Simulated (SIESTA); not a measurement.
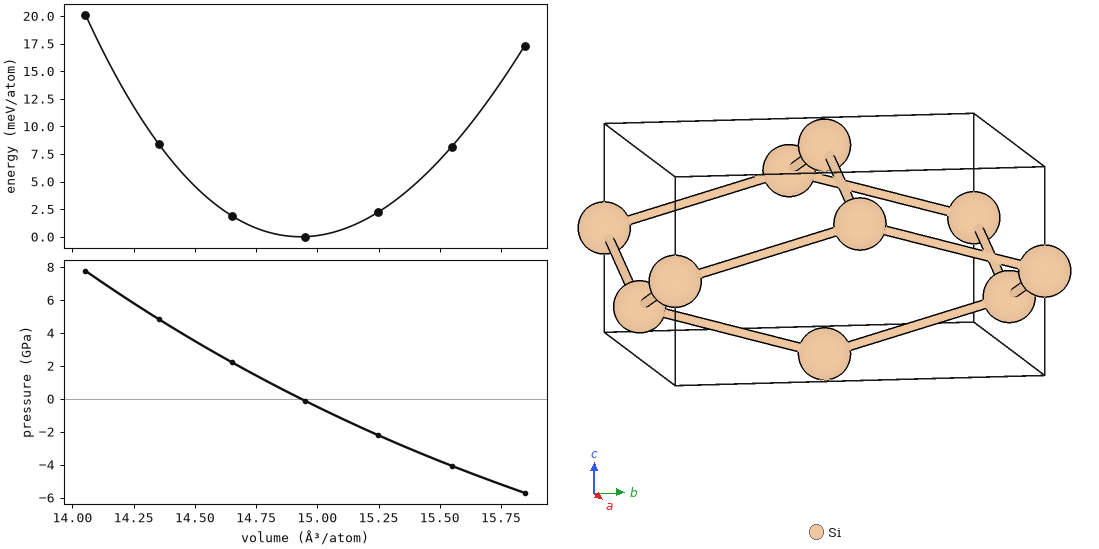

The plot gives the computed energy and pressure against volume for Si, space group I4_1/amd (No. 141). The conventional cell is drawn beside the plot.

Cell as given: a = 3.607 Å, b = 3.607 Å, c = 3.607 Å, α = 97.80°, β = 97.80°, γ = 136.76°; 2 atoms.

Computed with SIESTA 5.4.2: DFT in numerical atomic orbitals with pseudopotentials, no spin polarisation; energies at scaled volumes of the given cell, shape and fractions fixed, counted from the fit's minimum, third-order Birch-Murnaghan fit. Level: LDA.

- k mesh: 11×11×11
- occupations: Fermi–Dirac
- smearing width: 0.05 eV
- potentials: PseudoDojo 0.4 standard, converted to PSML, two zetas on semicore shells
- program settings: basis DZP, mesh cutoff 500 Ry

Tabulate the plotted points.

```
volume (Å³/atom)  energy (meV/atom)  pressure (GPa)
          14.053              20.12            7.77
          14.352               8.42            4.84
          14.651               1.90            2.22
          14.950               0.00           -0.12
          15.249               2.24           -2.21
          15.548               8.15           -4.06
          15.847              17.32           -5.71
```

Limits of the calculation: mulliken charges mean little with such far-reaching orbitals; the atomic fractions, and in a volume scan the shape, are frozen while scaling, which makes layered, chain and framework solids too stiff.

Timing: a run of the LDA equation of state behind this (2 atoms in its input) took 10 min on one thread of Intel Xeon Platinum 8259CL (Skylake/Cascade Lake). The host was shared with other jobs.
